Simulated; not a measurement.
# Run report: MoSe2, geometry relaxation (part 3 of 3)

The same run, continued: MoSe2 (6 atoms in the cell); DFT, PBE, plane waves, PAW, no spin polarisation; cutoff 420 eV, 8×8×1 k-mesh, Gaussian smearing of 0.02 eV. The structure was made by swapping elements on the sites of another compound; it need not be a known phase. The settings are looser than a standard set-up, so the numbers are not reference values.

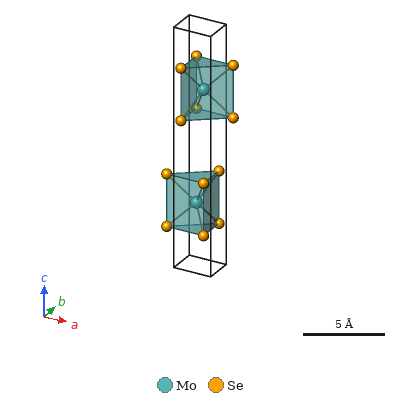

*The geometry at step 6 of the log (polyhedral view of the cell of the calculation, seen slightly off an axis; polyhedra are completed across the faces of the cell).*

Output, continued
```
--- Stress (GPa, compression-positive) ---
       -0.005280      -0.000000       0.000000
       -0.000000      -0.005280      -0.000000
        0.000000      -0.000000       0.008549
  P = ⅓ Tr σ = -0.0007 GPa (-0.007 kbar)
--- Band table (eV; the first three rows and the last of 10) ---
  k-point 0: bands = ["-52.0927", "-52.0927", "-38.6222", "-38.6222", "-38.6222", "-38.6222", "-38.6219", "-38.6219", "-38.6219", "-38.6219", "-38.5813", "-38.5813", "-38.5813", "-38.5813", "-38.5804", "-38.5804", "-38.5804", "-38.5804", "-38.5654", "-38.5654", "-38.5634", "-38.5634", "-26.2316", "-26.2316", "-26.0689", "-26.0689", "-26.0689", "-26.0689", "-5.4195", "-5.4014", "-4.4302", "-4.4006", "3.2944", "3.4701", "6.6201", "6.6201", "6.6207", "6.6207", "6.6281", "7.2542", "7.5931", "7.5931", "7.5951", "7.5951", "8.3272", "8.6811", "11.5709", "11.5709", "11.5749", "11.5749", "11.8013", "11.8013", "11.8127", "11.8127", "13.6660", "14.6098"]
  k-point 1: bands = ["-52.0897", "-52.0897", "-38.6221", "-38.6221", "-38.6220", "-38.6220", "-38.6216", "-38.6216", "-38.6213", "-38.6213", "-38.5814", "-38.5814", "-38.5813", "-38.5813", "-38.5807", "-38.5807", "-38.5804", "-38.5804", "-38.5652", "-38.5652", "-38.5631", "-38.5631", "-26.2239", "-26.2239", "-26.1046", "-26.1046", "-26.0770", "-26.0770", "-5.2154", "-5.1976", "-4.3174", "-4.2898", "3.5441", "3.7183", "6.1059", "6.1086", "6.2095", "6.5133", "6.8244", "6.8259", "7.2732", "7.2760", "7.6779", "7.9315", "8.2915", "8.5278", "10.9847", "11.0908", "11.1796", "11.1962", "11.5040", "11.5202", "11.8595", "11.8711", "14.3887", "15.4800"]
  k-point 2: bands = ["-52.0823", "-52.0823", "-38.6221", "-38.6221", "-38.6219", "-38.6219", "-38.6202", "-38.6202", "-38.6200", "-38.6200", "-38.5816", "-38.5816", "-38.5814", "-38.5814", "-38.5814", "-38.5814", "-38.5806", "-38.5805", "-38.5645", "-38.5645", "-38.5624", "-38.5624", "-26.2052", "-26.2052", "-26.1898", "-26.1898", "-26.0966", "-26.0966", "-4.6703", "-4.6543", "-4.0182", "-3.9961", "4.0462", "4.1846", "5.1020", "5.1341", "5.3745", "5.4908", "6.6617", "6.6657", "7.3050", "7.3393", "7.3435", "7.5283", "7.9459", "7.9966", "10.4168", "10.7496", "10.9651", "10.9825", "11.1242", "11.4325", "12.3437", "12.3695", "14.9741", "15.9568"]
  k-point 9: bands = ["-52.0697", "-52.0697", "-38.6208", "-38.6208", "-38.6202", "-38.6202", "-38.6192", "-38.6192", "-38.6190", "-38.6190", "-38.5826", "-38.5826", "-38.5821", "-38.5821", "-38.5813", "-38.5813", "-38.5809", "-38.5809", "-38.5635", "-38.5635", "-38.5612", "-38.5612", "-26.2673", "-26.2673", "-26.1964", "-26.1964", "-26.1732", "-26.1732", "-3.4921", "-3.4890", "-3.3674", "-3.3642", "3.8382", "3.8511", "3.9265", "3.9424", "5.0608", "5.0954", "5.6041", "5.6236", "5.7694", "5.8151", "6.7228", "6.7589", "8.6292", "8.6543", "10.3275", "10.3395", "11.3488", "11.5214", "11.6036", "11.6230", "12.8674", "13.0484", "14.8239", "14.9985"]
--- Relaxed structure (9 steps of the walk, 9 accepted, 1 SCFs on fresh bases) ---
  F+E_penalty+E_count = -31792.46209711 eV   max|allowed force component| = 7.933e-4 eV/Å   (the final SCF, on the basis selected at the relaxed cell)
  cell:  # Å, volume = 149.5129 Å³
    - [3.3203172505992375, -2.925498681289807e-11, -1.5264290212240442e-34]
    - [-1.6601586252742835, 2.875479087657269, -1.3518675845555865e-34]
    - [-6.9146091302964125e-34, -2.9502332289264738e-33, 15.65989748551107]
  atoms:
    - { symbol: Mo, position: [0.6666666666666666, 0.33333333333333337, 0.75] }
    - { symbol: Mo, position: [0.3333333333333333, 0.6666666666666666, 0.25] }
    - { symbol: Se, position: [0.3333333333333333, 0.6666666666666666, 0.8565705455996967] }
    - { symbol: Se, position: [0.6666666666666666, 0.33333333333333337, 0.3565705455996967] }
    - { symbol: Se, position: [0.3333333333333333, 0.6666666666666666, 0.6434294544003034] }
    - { symbol: Se, position: [0.6666666666666666, 0.33333333333333337, 0.14342945440030339] }
```

Trajectory as extended XYZ (Å, eV, eV/Å), 10 frames, from step=1 to step=10
```
6
Lattice="3.2764 0.0000 0.0000 -1.6382 2.8374 0.0000 0.0000 0.0000 14.8416" Properties=species:S:1:pos:R:3:forces:R:3 step=1 energy=-31792.40220 pressure_GPa=3.89
Mo    1.6382    0.9458   11.1312    0.0000   0.0000   0.0000
Mo    0.0000    1.8916    3.7104    0.0000   0.0000   0.0000
Se    0.0000    1.8916   12.7867    0.0000   0.0000   0.4827
Se    1.6382    0.9458    5.3659    0.0000   0.0000   0.4827
Se    0.0000    1.8916    9.4757    0.0000   0.0000  -0.4827
Se    1.6382    0.9458    2.0549    0.0000   0.0000  -0.4827
6
Lattice="3.3769 0.0000 0.0000 -1.6885 2.9245 0.0000 0.0000 0.0000 14.9172" Properties=species:S:1:pos:R:3:forces:R:3 step=2 energy=-31792.40995 pressure_GPa=-2.62
Mo    1.6885    0.9748   11.1879    0.0000   0.0000   0.0000
Mo    0.0000    1.9497    3.7293    0.0000   0.0000   0.0000
Se    0.0000    1.9497   12.8496    0.0000   0.0000  -0.1875
Se    1.6885    0.9748    5.3910    0.0000   0.0000  -0.1875
Se    0.0000    1.9497    9.5262    0.0000   0.0000   0.1875
Se    1.6885    0.9748    2.0676    0.0000   0.0000   0.1875
6
Lattice="3.3219 0.0000 0.0000 -1.6610 2.8769 0.0000 0.0000 0.0000 14.9358" Properties=species:S:1:pos:R:3:forces:R:3 step=3 energy=-31792.45896 pressure_GPa=-0.23
Mo    1.6610    0.9590   11.2018    0.0000   0.0000   0.0000
Mo    0.0000    1.9179    3.7339    0.0000   0.0000   0.0000
Se    0.0000    1.9179   12.8735    0.0000   0.0000  -0.0553
Se    1.6610    0.9590    5.4056    0.0000   0.0000  -0.0553
Se    0.0000    1.9179    9.5302    0.0000   0.0000   0.0553
Se    1.6610    0.9590    2.0623    0.0000   0.0000   0.0553
6
Lattice="3.3204 0.0000 0.0000 -1.6602 2.8756 0.0000 0.0000 0.0000 14.9818" Properties=species:S:1:pos:R:3:forces:R:3 step=4 energy=-31792.45964 pressure_GPa=0.04
Mo    1.6602    0.9585   11.2364    0.0000   0.0000   0.0000
Mo    0.0000    1.9171    3.7455    0.0000   0.0000   0.0000
Se    0.0000    1.9171   12.9052    0.0000   0.0000  -0.0019
Se    1.6602    0.9585    5.4143    0.0000   0.0000  -0.0019
Se    0.0000    1.9171    9.5675    0.0000   0.0000   0.0019
Se    1.6602    0.9585    2.0766    0.0000   0.0000   0.0019
6
Lattice="3.3202 0.0000 0.0000 -1.6601 2.8753 0.0000 0.0000 0.0000 15.0593" Properties=species:S:1:pos:R:3:forces:R:3 step=5 energy=-31792.45997 pressure_GPa=0.13
Mo    1.6601    0.9584   11.2945    0.0000   0.0000   0.0000
Mo    0.0000    1.9169    3.7648    0.0000   0.0000   0.0000
Se    0.0000    1.9169   12.9622    0.0000   0.0000   0.0186
Se    1.6601    0.9584    5.4325    0.0000   0.0000   0.0186
Se    0.0000    1.9169    9.6268    0.0000   0.0000  -0.0186
Se    1.6601    0.9584    2.0971    0.0000   0.0000  -0.0186
6
Lattice="3.3204 0.0000 0.0000 -1.6602 2.8755 0.0000 0.0000 0.0000 15.2826" Properties=species:S:1:pos:R:3:forces:R:3 step=6 energy=-31792.46069 pressure_GPa=0.02
Mo    1.6602    0.9585   11.4619    0.0000   0.0000   0.0000
Mo    0.0000    1.9170    3.8206    0.0000   0.0000   0.0000
Se    0.0000    1.9170   13.1308    0.0000   0.0000  -0.0010
Se    1.6602    0.9585    5.4896    0.0000   0.0000  -0.0010
Se    0.0000    1.9170    9.7930    0.0000   0.0000   0.0010
Se    1.6602    0.9585    2.1517    0.0000   0.0000   0.0010
6
Lattice="3.3202 0.0000 0.0000 -1.6601 2.8754 0.0000 0.0000 0.0000 15.5490" Properties=species:S:1:pos:R:3:forces:R:3 step=7 energy=-31792.46087 pressure_GPa=0.07
Mo    1.6601    0.9585   11.6618    0.0000   0.0000   0.0000
Mo    0.0000    1.9169    3.8873    0.0000   0.0000   0.0000
Se    0.0000    1.9169   13.3297    0.0000   0.0000   0.0156
Se    1.6601    0.9585    5.5552    0.0000   0.0000   0.0156
Se    0.0000    1.9169    9.9938    0.0000   0.0000  -0.0156
Se    1.6601    0.9585    2.2193    0.0000   0.0000  -0.0156
6
Lattice="3.3202 0.0000 0.0000 -1.6601 2.8754 0.0000 0.0000 0.0000 15.5861" Properties=species:S:1:pos:R:3:forces:R:3 step=8 energy=-31792.46089 pressure_GPa=0.00
Mo    1.6601    0.9585   11.6896    0.0000   0.0000   0.0000
Mo    0.0000    1.9169    3.8965    0.0000   0.0000   0.0000
Se    0.0000    1.9169   13.3586    0.0000   0.0000  -0.0011
Se    1.6601    0.9585    5.5656    0.0000   0.0000  -0.0011
Se    0.0000    1.9169   10.0205    0.0000   0.0000   0.0011
Se    1.6601    0.9585    2.2275    0.0000   0.0000   0.0011
6
Lattice="3.3203 0.0000 0.0000 -1.6602 2.8755 0.0000 0.0000 0.0000 15.6599" Properties=species:S:1:pos:R:3:forces:R:3 step=9 energy=-31792.46083 pressure_GPa=0.00
Mo    1.6602    0.9585   11.7449    0.0000   0.0000   0.0000
Mo    0.0000    1.9170    3.9150    0.0000   0.0000   0.0000
Se    0.0000    1.9170   13.4138    0.0000   0.0000   0.0010
Se    1.6602    0.9585    5.5839    0.0000   0.0000   0.0010
Se    0.0000    1.9170   10.0760    0.0000   0.0000  -0.0010
Se    1.6602    0.9585    2.2461    0.0000   0.0000  -0.0010
6
Lattice="3.3203 0.0000 0.0000 -1.6602 2.8755 0.0000 0.0000 0.0000 15.6599" Properties=species:S:1:pos:R:3:forces:R:3 step=10 energy=-31792.46210 pressure_GPa=-0.00
Mo    1.6602    0.9585   11.7449    0.0000   0.0000   0.0000
Mo    0.0000    1.9170    3.9150    0.0000   0.0000   0.0000
Se    0.0000    1.9170   13.4138    0.0000   0.0000   0.0008
Se    1.6602    0.9585    5.5839    0.0000   0.0000   0.0008
Se    0.0000    1.9170   10.0760    0.0000   0.0000  -0.0008
Se    1.6602    0.9585    2.2461    0.0000   0.0000  -0.0008
```

The run was set up as follows.

Input file
```yaml
crystal:
  lattice:
    - [3.2763531305, 0.0, 0.0]
    - [-1.6381765652, 2.8374050428, 0.0]
    - [0.0, 0.0, 14.8416342686]
  atoms:
    - { symbol: Mo, position: [0.6666666667, 0.3333333333, 0.75] }
    - { symbol: Mo, position: [0.3333333333, 0.6666666667, 0.25] }
    - { symbol: Se, position: [0.3333333333, 0.6666666667, 0.861543119] }
    - { symbol: Se, position: [0.6666666667, 0.3333333333, 0.361543119] }
    - { symbol: Se, position: [0.3333333333, 0.6666666667, 0.638456881] }
    - { symbol: Se, position: [0.6666666667, 0.3333333333, 0.138456881] }
basis:
  ecutwfc: 420
kpoints:
  mp_grid: { grid: [8, 8, 1] }
hamiltonian:
  xc: pbe
scf:
  occupations: { method: gaussian, width: 0.02 }
output:
  forces: true
  eigenvalues: true
  stress: true
relax:
  adjacent_minimum: "off"
  f_tol: 0.01
  max_steps: 60
  cell: { stress_tol: 0.1 }
```

Launch command:
```bash
dft run input.yaml --threads 1 --pin off --max-ram 2560MiB --backend cpu --events-out ev --progress --plain --runs-dir out
```

Summary

- outcome: converged
- space group (tolerance 0.01 Å): P6₃/mmc (194)
- electrons treated: 92
- free energy: −31792.4621 eV
- Fermi energy: 9.488 eV
- gap on the k-point mesh: 1.61 eV
- pressure: 0.00 GPa
- final volume: 149.51 Å³
- largest force (length of the vector) at the end: 0.001 eV/Å
- final cell: a = 3.320 Å, b = 3.320 Å, c = 15.660 Å, α = 90.00°, β = 90.00°, γ = 120.00°
- hardware: 1 thread of Intel Xeon (Granite Rapids), 32 GiB of memory available, shared host
- wall time: 26 s
- peak memory: 0.47 GiB

Remarks

Settings noted for this run: kpoints.mp_grid.grid set to [8, 8, 1] (from [12, 12, 2]). These settings are looser than, or depart from, a standard set-up, so the numbers are not reference values for this system.
